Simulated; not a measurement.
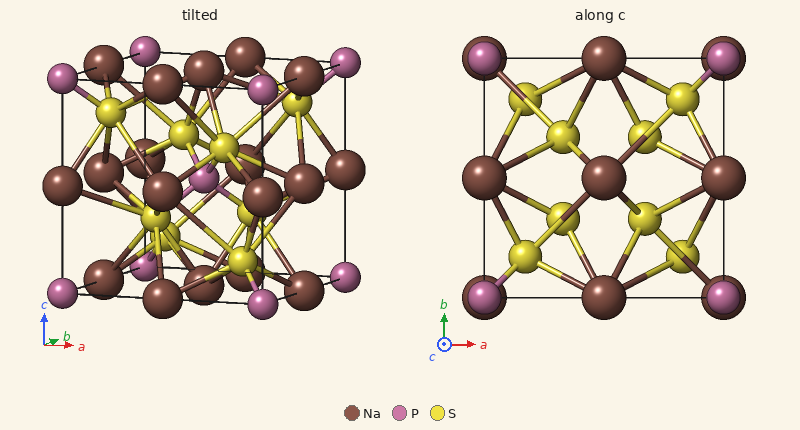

This ball-and-stick model is shown slightly off an axis and along the c axis. The wireframe shows the conventional unit cell.

The box has a = 6.947 Å, b = 6.947 Å, c = 6.947 Å, α = 90.00°, β = 90.00°, γ = 90.00°.

Question: Determine the stoichiometry.

Answer: Na₃PS₄. The cell holds 6 Na, 2 P, 8 S, counting shared atoms by their share.

Question: What kind of lattice is this?

Answer: Body-centred cubic.

Question: State the space group and its number.

Answer: I-43m (No. 217), with Na on 6b, P on 2a and S on 8c.

Question: Give the coordination environment of S.

Answer: Six Na and one P (about 2.8 to 3.4 Å to Na, 2.1 Å to P).

It goes back to a structure listed in the Materials Project. Earlier steps of the study may have refined or changed the cell and positions. It was run through an electronic-structure code as a DFT input.

Run time: the PBEsol single point behind this (16 atoms in its input) needed 2 s (wall time) on 4 threads (processor not recorded). The program was a development build.
